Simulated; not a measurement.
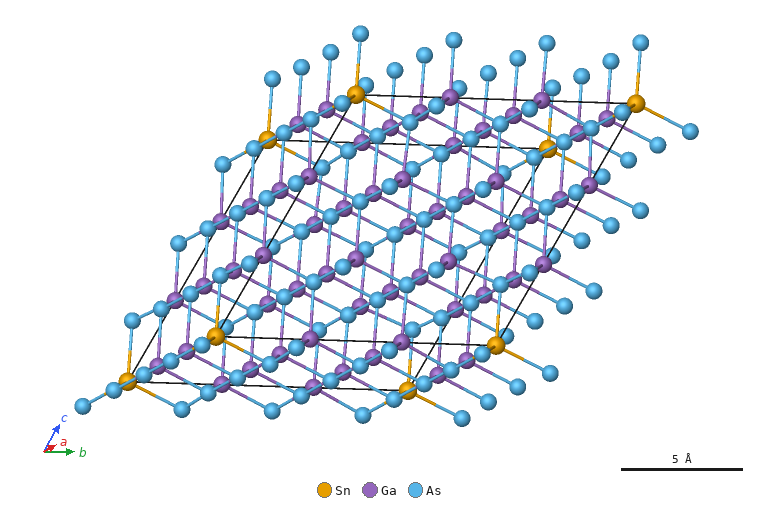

Structure drawing (ball-and-stick), viewed from a general direction. The edges of the simulation cell are marked. Some neighbours outside the box are added.

The bonds drawn are As–Ga up to 3.05 Å, As–Sn up to 3.25 Å (cut-off distances).

The composition is Ga26SnAs27.

**To which atoms is each Ga bonded?**

Each Ga has four As in a tetrahedral arrangement at about 2.4 Å.

**What lies around Sn?**

Four As in a tetrahedral arrangement at about 2.6 Å.

**What extended units do the bonds make?**

The bonds build a three-dimensional framework.

Starting structure: a structure listed in the Materials Project, repeated into a supercell with a point defect put in. The atoms were relaxed in a fixed cell with the program, DFT LDA, scalar-relativistic, plane waves, PAW.

The LDA relaxation behind this (54 atoms in its input) took 9.1 min (wall time) on 8 threads of Intel Xeon Platinum 8488C (Sapphire Rapids), with a peak memory of 15 GiB. The host was shared with other jobs. The program was a development build.
